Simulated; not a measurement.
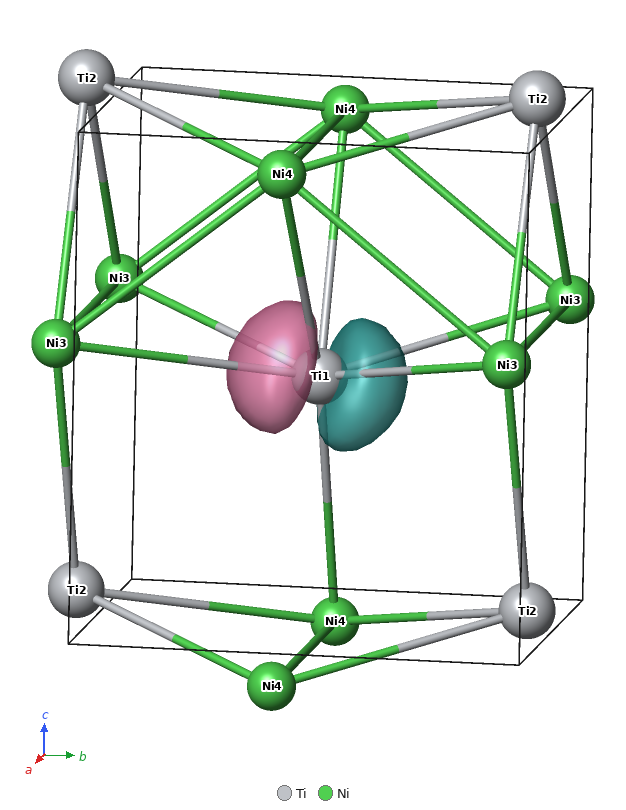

TiNi: one atom of the 4-atom cell (and its periodic copies) was moved a little. Density after less density before, teal at +0.3 and pink at −0.3 e/Å³, seen slightly off an axis; cell a = 2.80 Å, b = 4.17 Å, c = 4.67 Å, α = 90.11°, β = 95.55°, γ = 90.02°. The lobes lie largely inside the PAW sphere, where the density is a smoothed one.

Space group P-1; computed without spin polarisation. The cell comes from a database of computed structures, not from a measurement.

Theory: DFT PBE, scalar-relativistic, plane waves, PAW.

> Which atom moved, and which way?

Ti1 moved towards the teal lobe, to the right in the picture. In the run the shift was 0.05 Å roughly along [−1 1 0] in the axes of the cell drawn.

> What restoring force does the calculation give for this move?

The force on it changes by 0.30 eV/Å along the move, against it: a stiffness of about 6 eV/Å² for this sublattice shift.

Run times: 96 s (moved atom) and 79 s (base cell), on 1 thread of Arm Neoverse V2, with other jobs on the host.
